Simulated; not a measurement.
# SnP (Fm-3m): further runs

One crystal, SnP, is run at these levels: BLYP, PBEsol; tasks: ladder of functionals, electric field gradients.

Everything below comes from runs of the program. Logs are shortened: lines on timing, memory, paths and dates and some standing lists are left out, and cuts for length are marked.

## 1. The structure

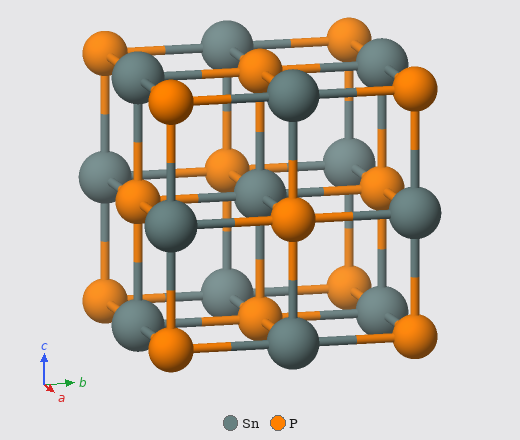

The structure, seen slightly off an axis (tin teal, phosphorus orange).

The cell comes from a database or a generator and needn't be the stable form of this composition.

## 2. Ladder of functionals, BLYP

File input.yaml:

```yaml
crystal:
  lattice:
    - [0.0, 2.7793363473, 2.7793363473]
    - [2.7793363473, 0.0, 2.7793363473]
    - [2.7793363473, 2.7793363473, 0.0]
  atoms:
    - { symbol: Sn, position: [0.5, 0.5, 0.5] }
    - { symbol: P, position: [0.0, 0.0, 0.0] }
hamiltonian:
  xc: blyp
  pseudopotentials: { kind: paw, core: small }
kpoints:
  mp_grid: { grid: [8, 8, 8] }
scf:
  occupations: { method: methfessel_paxton, width: 0.1 }
  algorithm: direct_min
output:
  forces: true
  stress: true
  eigenvalues: true
  xc_energy_on_converged_density: [lda, pbe, pbesol, rpbe, revpbe, r2scan]
```

Potentials or basis: built-in PAW.

Launch:

```sh
dft run input.yaml --threads 1 --pin off --max-ram 2560MiB --backend cpu --events-out ev --progress --plain --runs-dir out
```

The log of the run:

```text
Warning: of Sn the run reads no dataset of the core that `hamiltonian.pseudopotentials.core` asks for: this build lists none beside the file that it uses, or the input names that file
Warning: RAYON_NUM_THREADS=1 ignored (pool sized by the plan → 1); use --threads N
Engine: dft, x86_64-unknown-linux-gnu
Pseudopotentials: kind: paw
Pseudopotential: Sn, paw, valence charge 14, recommended cutoff 420 eV (normal), Sn.paw
Pseudopotential: P, paw, valence charge 5, recommended cutoff 420 eV (normal), P.paw
Functional definition: BLYP
  parameter beta = 0.0042
  parameter a = 0.04918
  parameter b = 0.132
  parameter c = 0.2533
  parameter d = 0.349
  exchange = b88_x(beta = beta)
  correlation = lyp_c(a = a, b = b, c = c, d = d)
Crystal: 2 atoms, lattice volume = 42.939 Å³
Basis set: ecut = 420 eV, 869 PW (Γ), exchange–correlation on 54×54×54 points (8 copies of the dense FFT grid, shifted against one another)
Bands: 14, of which v1, the nominal top of the filled ones, is band 10 counted from 1 (9 counted from 0)
Symmetry: 48 space group operations
Space group: Fm-3m (ITA 225), of the structure as read, at distance tolerance 3.5e-5 Å
k-points: 29 of 512
Non-local potential: Sn, projectors of the file, l = 0: 2, l = 1: 2, l = 2: 2, l = 3: 2
Non-local potential: P, projectors of the file, l = 0: 2, l = 1: 2, l = 2: 2
PAW form: soft (Blöchl's): semilocal exchange-correlation on the pseudo side does not see the compensation charge
PAW frozen core: Sn, regenerated for the run's functional, and the local potential with it (the file was generated under x = pbe(κ = 0.804, μ = 0.2195149727645171), c = pbe(β = 0.06672455060314922))
PAW frozen core: P, regenerated for the run's functional, and the local potential with it (the file was generated under x = pbe(κ = 0.804, μ = 0.2195149727645171), c = pbe(β = 0.06672455060314922))
PAW one-centre angular grid: Sn, 590 points (default); XC on 64 Gauss nodes
PAW one-centre angular grid: P, 110 points (default); XC on 64 Gauss nodes
Initial density: superposition of atomic densities (neutral atoms: chi_scale 0, normalization atom), corrected by the library's trained network
Initial wavefunctions: pseudopotential atomic-orbital guess
Functional: x = b88, c = lyp
Listed functional: x = slater, c = lda
Listed functional: x = pbe(κ = 0.804, μ = 0.2195149727645171), c = pbe(β = 0.06672455060314922)
Listed functional: x = pbesol(κ = 0.804, μ = 0.12345679012345678), c = pbesol(β = 0.046)
Listed functional: x = rpbe, c = pbe(β = 0.06672455060314922)
Listed functional: x = revpbe(κ = 1.245, μ = 0.2195149727645171), c = pbe(β = 0.06672455060314922)
Listed functional: x = r2scan, c = r2scan; τ floored in thin density (d = 2e-4 eV/Å³)
SCF iter   1: F=—  HF=-6800.033953 eV  |F-HF|=—  |Δ(HF+E_count)|=         —  Δρ=8.28e-3  dr2=3.65e-2  ethr=1.77e-3  ⟨swp⟩=10.7  Hψ=1936  notcnv=1
preconditioner: auto → Kerker (q_TF=auto, 2.382 Å⁻¹)  [metal: Δε(μ)=0.049 eV  Ē_g=18.492 eV  σ=0.100 eV  W_gap=0.26  n_scr=14 (ndim 8)  ℏωp=24.7 eV  f_vac=0.000  D(μ)=1.22/eV (n_scr^D=14)]
iter 2 solved again at ethr=8.88e-6 eV; its pass at ethr=1.92e-4 eV (dr2=1.69e-3 eV) is discarded
SCF iter   2: F=—  HF=-6800.022856 eV  |F-HF|=—  |Δ(HF+E_count)|=   1.11e-2  Δρ=1.73e-3  dr2=1.68e-3  ethr=8.88e-6  ⟨swp⟩=2.5  Hψ=1738  notcnv=0
SCF iter   3: F=—  HF=-6800.022189 eV  |F-HF|=—  |Δ(HF+E_count)|=   6.67e-4  Δρ=1.56e-4  dr2=9.23e-6  ethr=8.83e-6  ⟨swp⟩=2.0  Hψ=684  notcnv=0
SCF iter   4: F=—  HF=-6800.022199 eV  |F-HF|=—  |Δ(HF+E_count)|=   1.03e-5  Δρ=3.28e-5  dr2=3.48e-7  ethr=4.86e-8  ⟨swp⟩=4.8  Hψ=1245  notcnv=0
SCF iter   5: F=—  HF=-6800.022199 eV  |F-HF|=—  |Δ(HF+E_count)|=   1.51e-7  Δρ=4.18e-6  dr2=3.65e-9  ethr=1.83e-9  ⟨swp⟩=3.2  Hψ=792  notcnv=0
Mixer restart at iter 5: flushing history
iteration 6: the input's own smearing fills from here on; a Gaussian of 0.1 eV has filled iterations ahead of it
SCF iter   6: F=—  HF=-6800.019151 eV  |F-HF|=—  |Δ(HF+E_count)|=         —  Δρ=6.10e-5  dr2=3.26e-6  ethr=1.92e-11  ⟨swp⟩=4.6  Hψ=1233  notcnv=0
SCF iter   7: F=—  HF=-6800.019150 eV  |F-HF|=—  |Δ(HF+E_count)|=   8.18e-7  S|Δr|=    0.00e0  Δρ=2.82e-5  dr2=6.97e-7  ethr=1.92e-11  ⟨swp⟩=5.1  Hψ=1356  notcnv=0
SCF iter   8: F=-6800.019150 eV  HF=-6800.019150 eV  |F-HF|=7.73e-9  |Δ(HF+E_count)|=   2.12e-7  S|Δr|=    0.00e0  Δρ=4.50e-6  dr2=1.30e-8  ethr=1.92e-11  ⟨swp⟩=5.0  Hψ=1244  notcnv=0
the search or the solves at the SCF's close seem to have found levels that the self-consistency loop had missed (the run counts 1). By its estimate they hold under 1e-12 electrons; where the run keeps them, the occupations were computed again with them
SCF 1 converged in 8 iterations: F = -6800.019150 eV  dr2 = 1.30e-8
  Residual-converged pass: ⟨swp⟩=2.0  Hψ=546  notcnv=0  max |occ|·‖R‖ = 6.6e-6 eV (tolerance 6.7e-6 eV)  dr2=1.30e-8  dr2_onsite=1.06e-9  max |Δocc| = 1.1e-12
SCF converged after 8 iterations
Stability not checked: this state was not tested for a lower state beside it, because cold or Methfessel-Paxton smearing, or corrected tetrahedra, fill the levels in a way that the test cannot read (fill_not_monotonic; see scf.lower_state_search)
Free energy (F): -6800.019150 eV
Harris-Foulkes:  -6800.019150 eV  (|F-HF|=7.73e-9)
Internal energy: -6800.017434 eV  (E = F + TS)
E sigma→0 (E₀):  -6800.018721 eV
Entropy (-TS):   -0.001716 eV (-0.858 meV/atom)
Fermi energy:    10.731830 eV
Step filling:    the computed levels leave a gap of 0.0312 eV = 0.3 smearing widths at the electron count; against every level under it full and every level over it empty, smearing changes F+E_penalty+E_count by -0.961 meV and its σ→0 estimate by -0.532 meV
--- Per-component energies (eV) ---
  E_band       = -60.741711
  E_kinetic    = 258.787303
  E_local      = -953.302967  (includes V_loc(G=0)·N_el)
  E_nonlocal   = 2.597668
  E_hartree    = 572.626998
  E_xc         = -440.624585
  E_vxc        = -153.484475  (∫ρ·V_xc dr)
  E_paw        = -4729.977440  (= ΣΔE_a)
  E_vpaw       = -360.589760  (= ΣTr[D̂ρ^β])
  E_aug_tail   = 0.000003  (compensation charges beyond the density's cutoff)
  E_ewald      = -1510.014546
  E_core_change = -0.109866  (= ΣΔE_core)
  E_smearing   = -0.001716  (= −TS)
  E_closure    = 0.000000  (closes the sum)
  Σ components = -6800.019150   (vs F -6800.019150, Δ=0.00e0)
--- Forces (eV/Å), atoms counted from 1 ---
  atom   1  Sn     0.00000000    -0.00000000     0.00000000
  atom   2  P      0.00000000     0.00000000     0.00000000
  max |Σ_I F_I| component: 7.21e-29 eV/Å
--- Stress (GPa, compression-positive) ---
        7.166008       0.000000       0.000000
       -0.000000       7.166008       0.000000
        0.000000       0.000000       7.166008
  P = ⅓ Tr σ = 7.1660 GPa (71.660 kbar)
--- E_xc of listed functionals on the converged density (eV per cell; not total energies) ---
  on the closing iteration's output density plus the core of the run's pseudopotentials (for a meta-GGA, its output tau too, plus the cores' where a run under it adds that), as the run's own E_xc is; on PAW an entry holds the one-centre parts besides; self-consistent for blyp alone
  E_xc = -4955.789481  lda
  E_xc = -5130.112666  pbe
  E_xc = -5040.113844  pbesol
  E_xc = -5141.844652  rpbe
  E_xc = -5138.482277  revpbe
  E_xc = -5147.936688  r2scan
--- Band table (eV; the first three rows and the last of 29) ---
  k-point 0: bands = ["-10.8951", "-10.8951", "-10.8873", "-10.8873", "-10.8873", "-2.4132", "8.7471", "9.4097", "9.4097", "9.4097", "16.6440", "16.6440", "16.6440", "16.7322"]
  k-point 1: bands = ["-10.8969", "-10.8969", "-10.8866", "-10.8833", "-10.8833", "-2.2111", "7.0510", "9.4350", "9.4350", "10.7449", "15.3681", "15.3681", "15.4383", "17.2013"]
  k-point 2: bands = ["-10.9029", "-10.9029", "-10.8849", "-10.8722", "-10.8722", "-1.6175", "4.9949", "9.5393", "9.5393", "11.6757", "13.7868", "13.7868", "14.3347", "17.8387"]
  k-point 28: bands = ["-10.9339", "-10.8912", "-10.8748", "-10.8748", "-10.8437", "0.8846", "3.5676", "5.7844", "5.7844", "11.4573", "13.1623", "16.6220", "16.6220", "19.8942"]
```

Wall time 2.3 s (1 thread of INTEL XEON PLATINUM 8581C at 2.30GHz (Emerald Rapids), shared host); peak memory 0.39 GiB.

What came out:

* Free energy: -6800.0192 eV
* Pressure: 7.2 GPa
* Band gap on the k mesh: none (metal or under the smearing width)

(Continued in part 2 of 2.)
